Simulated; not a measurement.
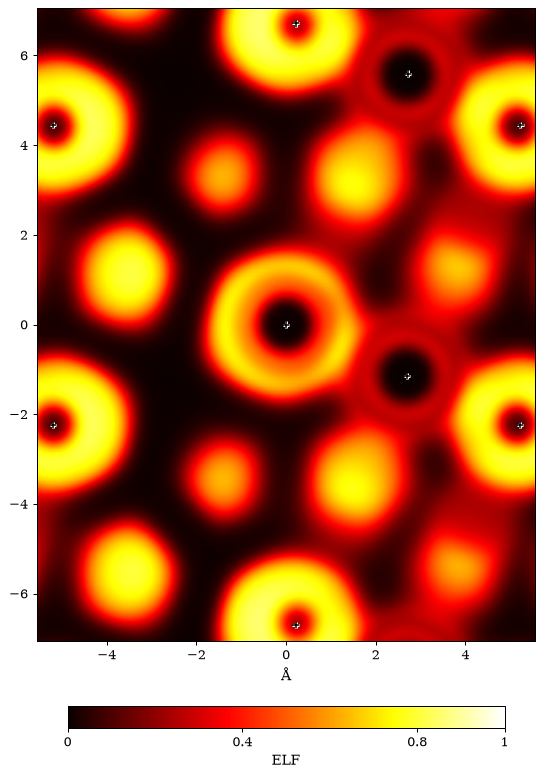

The ELF on a plane through atoms (crosses mark nuclei in the plane).

Theory: DFT PBE, scalar-relativistic, plane waves, PAW.

Candidates:
A. Sn₁₂TeSe₂₃ (cell charge −1, with a compensating background) (cell with a defect), a = 10.42 Å, b = 10.42 Å, c = 10.42 Å, α = 80.13°, β = 80.13°, γ = 80.13°. The program warned that a starting moment wasn't kept; spin-polarised, but the moments vanished.
B. HfO₂, a = 5.29 Å, b = 5.07 Å, c = 5.10 Å, α = 90.00°, β = 90.00°, γ = 90.00°. Space group Pca2₁; a cell that goes back to a database of computed crystals (as listed there, or changed since), not necessarily the ambient phase.

Q: Which system is this?

A: Candidate A: Sn₁₂TeSe₂₃ on the (110) plane of the calculation cell, which holds Sn, Te and Se. Sn–Se (2.74 Å): the ELF is about 0.60 at the midpoint. Sn–Te (2.94 Å): the ELF peaks at about 0.70 in the valence shell of Te, 1.3 Å from its nucleus, and is about 0.65 at the midpoint.

Wall times: PBE single point (12 atoms), 81 s; PBE relaxation (36 atoms), 9.6 min. They ran on 4 threads of Intel Xeon at 2.7 GHz. Each time covers all that its run computed. The hosts were shared with other jobs. The program was a development build.
